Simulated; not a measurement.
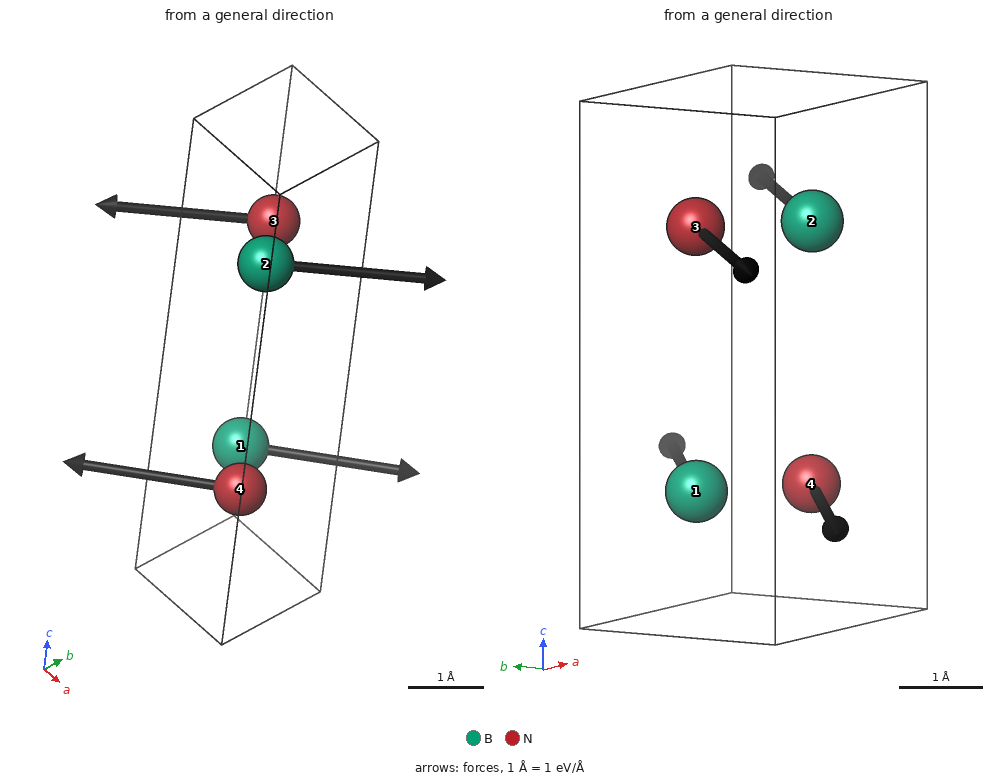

View from two general directions, drawn as a spheres-only model. The simulation cell is outlined; an atom on or near a face, edge or corner is repeated at each equivalent position. The arrows are the computed forces on the atoms.

System: BN. Computational set-up: DFT PBE+D3(BJ), scalar-relativistic, plane waves, PAW, plane waves up to 420 eV, a 12×12×4 mesh of k-points, Gaussian smearing of 0.05 eV, no spin polarisation.

Q: Could this be the end point of a relaxation?

A: No. The atoms still feel forces of up to about 2.1 eV/Å, far above a usual threshold of 0.01 to 0.03 eV/Å.

Q: Which atom carries the strongest force?

A: B1, B2, N3 and N4, about 2.1 eV/Å.

Q: List the mean force on each species.

A: Mean magnitudes: about B 2.1 eV/Å, N 2.1 eV/Å.

Its origin is a structure as deposited in the Crystallography Open Database. The cell was then strained or its atoms displaced on purpose. A calculation with the program used it as input.

Time and hardware: the PBE+D3(BJ) single point behind this (4 atoms in its input) needed 7.1 s of wall time on one thread of Intel Xeon at 2.7 GHz, with a peak memory of 0.37 GiB. The host was shared with other jobs. The program was a development build.
